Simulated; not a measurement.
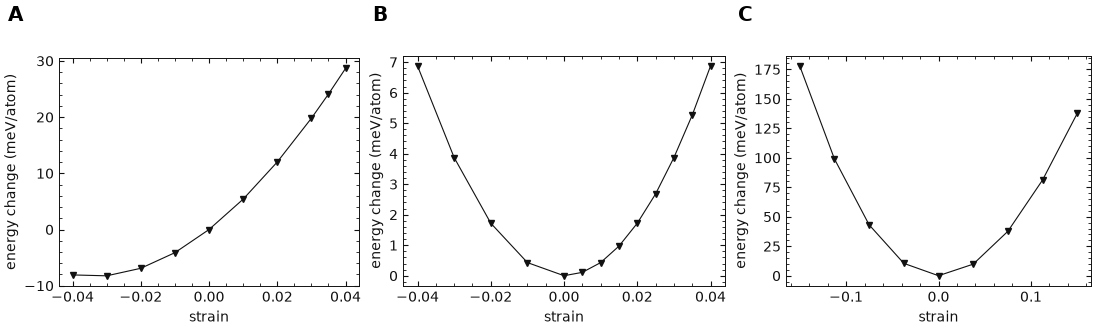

Each panel shows the energy change against strain for one of these solids: Cu, Fm-3m (No. 225), 11.8 Å³/atom, strain pattern [1, 0, 0, 0, 0, 0]; GaSb, F-43m (No. 216), 28.5 Å³/atom, strain pattern [0, 1, 0, 0, 0, 0]; ZrS₂, P-3m1 (No. 164), 22.3 Å³/atom, strain pattern [0, 0, 0, 0, 0, 1].

How it was computed, with an electronic-structure code: homogeneous strain of a crystal along one Voigt pattern with engineering shear, fractional coordinates fixed, by plane-wave density functional theory with PAW datasets, free energies less that of the undisturbed cell, pressure positive in compression; scalar-relativistic. Level: PBEsol, no spin polarisation.

### Which panel belongs to which solid?

A is Cu (energy change from −8.24 meV/atom to 28.66 meV/atom); B is ZrS₂ (energy change from 0.00 meV/atom to 6.87 meV/atom); C is GaSb (energy change from 0 meV/atom to 178 meV/atom).

For Cu, limits of the calculation: reference crystal is not relaxed.

For ZrS₂, limits of the calculation: reference crystal is not relaxed.

Timing: 28 of the runs behind this (PBEsol single point) took 3.3 to 55 s of wall time each (median 20 s), on 1 to 2 threads of various Arm Neoverse and Intel Xeon processors. The hosts were shared with other jobs. The program was a development build.
